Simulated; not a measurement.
LiNbO3: geometry relaxation (part 5 of 5)

LiNbO3 (slab, 30 atoms in the cell); DFT PBEsol, scalar-relativistic, plane waves, PAW, no spin polarisation; cutoff 420 eV, 6×6×1 k-mesh, Gaussian smearing of 0.05 eV. The structure derives from an entry of the Crystallography Open Database. It belongs to a series of runs on one base structure; here: (1 0 1) slab, atoms relaxed.

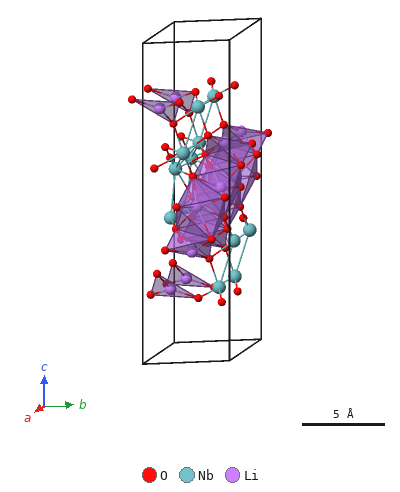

Figure 1. The geometry at step 18 of the log (polyhedral view of the 2 × 1 repeat of the cell, with the vacuum cut short, seen slightly off an axis; polyhedra are completed across the faces of the cell).

### Trajectory as extended XYZ, continued
```
30
Lattice="5.1952 0.0000 0.0000 -2.5976 4.9597 0.0000 0.0000 0.0000 27.4958" Properties=species:S:1:pos:R:3:forces:R:3 step=17 energy=-38313.38382
O     4.7794   -0.5596    7.3541   -0.0066   0.0012   0.0039
Nb    0.6281    3.9321    8.0647    0.0165   0.0075  -0.0115
O     5.1609    2.5013    7.2687   -0.0053  -0.0023  -0.0010
Li    0.5636    0.8735    7.8664   -0.0038  -0.0051  -0.0056
O     2.0869    0.3102    8.9983   -0.0005  -0.0050  -0.0051
O     0.9979    3.3870    9.8798   -0.0018   0.0075   0.0140
Li    2.6313    2.6099   10.4819   -0.0056   0.0041  -0.0023
O     4.0935    1.2053   10.7312   -0.0215   0.0037  -0.0156
Nb   -0.0140    4.7393   10.8914    0.0427  -0.0160  -0.0014
O    -1.6682    4.0127   11.4093   -0.0211  -0.0076   0.0096
O     1.6910    1.4351   11.7627   -0.0012   0.0169   0.0019
Nb   -0.0449    0.7654   12.2122    0.0247  -0.0164   0.0167
O     1.0422    4.3323   12.4670   -0.0089  -0.0003   0.0012
Li    2.5928    2.8970   13.2938    0.0002  -0.0018  -0.0002
O    -0.6518    2.0103   13.4927   -0.0065  -0.0001   0.0078
O    -1.9458    4.7921   14.0031    0.0065   0.0001  -0.0078
Li    0.0049    3.9055   14.2020   -0.0002   0.0018   0.0002
O     1.5554    2.4701   15.0288    0.0089   0.0003  -0.0012
Nb    0.0449    1.0774   15.2836   -0.0247   0.0164  -0.0167
O     3.5042    0.4076   15.7331    0.0012  -0.0169  -0.0019
O    -0.9294    2.7897   16.0865    0.0211   0.0076  -0.0096
Nb    2.6116    2.0631   16.6044   -0.0427   0.0160   0.0014
O     1.1017    0.6375   16.7646    0.0215  -0.0037   0.0156
Li   -0.0337    4.1925   17.0139    0.0056  -0.0041   0.0023
O     1.5997    3.4154   17.6161    0.0018  -0.0075  -0.0140
O     3.1083    1.5326   18.4975    0.0005   0.0050   0.0051
Li   -0.5636    0.9693   19.6294    0.0038   0.0051   0.0056
O    -2.5633    4.3011   20.2271    0.0053   0.0023   0.0010
Nb    1.9695    2.8703   19.4311   -0.0165  -0.0075   0.0115
O     0.4158    2.4024   20.1418    0.0066  -0.0012  -0.0039
30
Lattice="5.1952 0.0000 0.0000 -2.5976 4.9597 0.0000 0.0000 0.0000 27.4958" Properties=species:S:1:pos:R:3:forces:R:3 step=18 energy=-38313.38415
O     4.7790   -0.5622    7.3503   -0.0052   0.0016   0.0037
Nb    0.6292    3.9300    8.0643    0.0012  -0.0059  -0.0126
O     5.1599    2.4989    7.2698    0.0023   0.0084   0.0057
Li    0.5645    0.8697    7.8618   -0.0014  -0.0017  -0.0035
O     2.0873    0.3074    8.9973   -0.0010  -0.0038  -0.0091
O     1.0001    3.3874    9.8800   -0.0002   0.0005   0.0093
Li    2.6310    2.6101   10.4836    0.0003   0.0005  -0.0021
O     4.0926    1.2049   10.7320   -0.0107  -0.0020  -0.0074
Nb   -0.0124    4.7384   10.8912    0.0291  -0.0054   0.0002
O    -1.6678    4.0123   11.4096   -0.0112   0.0010   0.0096
O     1.6911    1.4353   11.7624   -0.0062   0.0082   0.0029
Nb   -0.0436    0.7642   12.2125    0.0152  -0.0044   0.0065
O     1.0421    4.3316   12.4674   -0.0073  -0.0029  -0.0003
Li    2.5932    2.8959   13.2947   -0.0002  -0.0008  -0.0011
O    -0.6520    2.0095   13.4931   -0.0065   0.0035   0.0025
O    -1.9456    4.7929   14.0027    0.0065  -0.0035  -0.0025
Li    0.0044    3.9065   14.2011    0.0002   0.0008   0.0011
O     1.5555    2.4708   15.0285    0.0073   0.0029   0.0003
Nb    0.0436    1.0786   15.2833   -0.0152   0.0044  -0.0065
O     3.5041    0.4075   15.7334    0.0062  -0.0082  -0.0029
O    -0.9298    2.7901   16.0862    0.0112  -0.0010  -0.0096
Nb    2.6100    2.0640   16.6047   -0.0291   0.0054  -0.0002
O     1.1026    0.6378   16.7639    0.0107   0.0020   0.0074
Li   -0.0334    4.1923   17.0122   -0.0003  -0.0005   0.0021
O     1.5975    3.4150   17.6158    0.0002  -0.0005  -0.0093
O     3.1079    1.5353   18.4985    0.0010   0.0038   0.0091
Li   -0.5645    0.9730   19.6340    0.0014   0.0017   0.0035
O    -2.5623    4.3035   20.2260   -0.0023  -0.0084  -0.0057
Nb    1.9684    2.8724   19.4315   -0.0012   0.0059   0.0126
O     0.4162    2.4049   20.1455    0.0052  -0.0016  -0.0038
30
Lattice="5.1952 0.0000 0.0000 -2.5976 4.9597 0.0000 0.0000 0.0000 27.4958" Properties=species:S:1:pos:R:3:forces:R:3 step=19 energy=-38313.38440
O     4.7773   -0.5663    7.3455   -0.0002   0.0024   0.0015
Nb    0.6301    3.9255    8.0645   -0.0041  -0.0048  -0.0052
O     5.1583    2.4947    7.2720    0.0007   0.0008   0.0010
Li    0.5656    0.8638    7.8552    0.0015  -0.0004  -0.0008
O     2.0872    0.3022    8.9954   -0.0001  -0.0012  -0.0037
O     1.0037    3.3864    9.8812   -0.0027  -0.0010   0.0012
Li    2.6324    2.6099   10.4861    0.0054  -0.0013  -0.0011
O     4.0922    1.2032   10.7326   -0.0034  -0.0028  -0.0022
Nb   -0.0094    4.7367   10.8908    0.0045   0.0035   0.0061
O    -1.6664    4.0123   11.4112    0.0008   0.0037   0.0032
O     1.6916    1.4355   11.7622   -0.0065  -0.0020   0.0022
Nb   -0.0413    0.7625   12.2132    0.0085   0.0079  -0.0009
O     1.0424    4.3301   12.4680   -0.0026  -0.0025  -0.0019
Li    2.5936    2.8945   13.2953   -0.0004   0.0007  -0.0013
O    -0.6528    2.0086   13.4932   -0.0001  -0.0012  -0.0037
O    -1.9448    4.7938   14.0026    0.0001   0.0012   0.0037
Li    0.0040    3.9079   14.2005    0.0004  -0.0007   0.0013
O     1.5552    2.4723   15.0278    0.0026   0.0025   0.0019
Nb    0.0413    1.0803   15.2826   -0.0085  -0.0079   0.0009
O     3.5036    0.4072   15.7336    0.0065   0.0020  -0.0022
O    -0.9312    2.7902   16.0846   -0.0008  -0.0037  -0.0032
Nb    2.6070    2.0657   16.6050   -0.0045  -0.0035  -0.0061
O     1.1030    0.6396   16.7632    0.0034   0.0028   0.0022
Li   -0.0348    4.1925   17.0097   -0.0054   0.0013   0.0011
O     1.5939    3.4160   17.6146    0.0027   0.0010  -0.0012
O     3.1080    1.5406   18.5004    0.0001   0.0012   0.0037
Li   -0.5656    0.9790   19.6407   -0.0015   0.0004   0.0008
O    -2.5607    4.3077   20.2238   -0.0007  -0.0008  -0.0010
Nb    1.9675    2.8769   19.4313    0.0041   0.0048   0.0052
O     0.4179    2.4091   20.1504    0.0002  -0.0024  -0.0015
```

### Results in brief

```tsv
quantity	value
outcome	converged
electrons treated	204
free energy	−38313.3844 eV
vacuum level above the Fermi level, top face	6.05 eV
vacuum level above the Fermi level, bottom face	6.05 eV
Fermi energy	0.911 eV
gap on the k-point mesh	2.86 eV
final volume	708.47 Å³
vacuum level above the Fermi level (upper face)	6.05 eV
largest force (length of the vector) at the end	0.012 eV/Å
hardware	4 threads of Intel Xeon (Sapphire Rapids), 32 GiB of memory available, shared host
wall time	18 min (CPU time 70 min)
peak memory	2.9 GiB
```

The program warns: the exchange-correlation potential is rough where the density is thin.
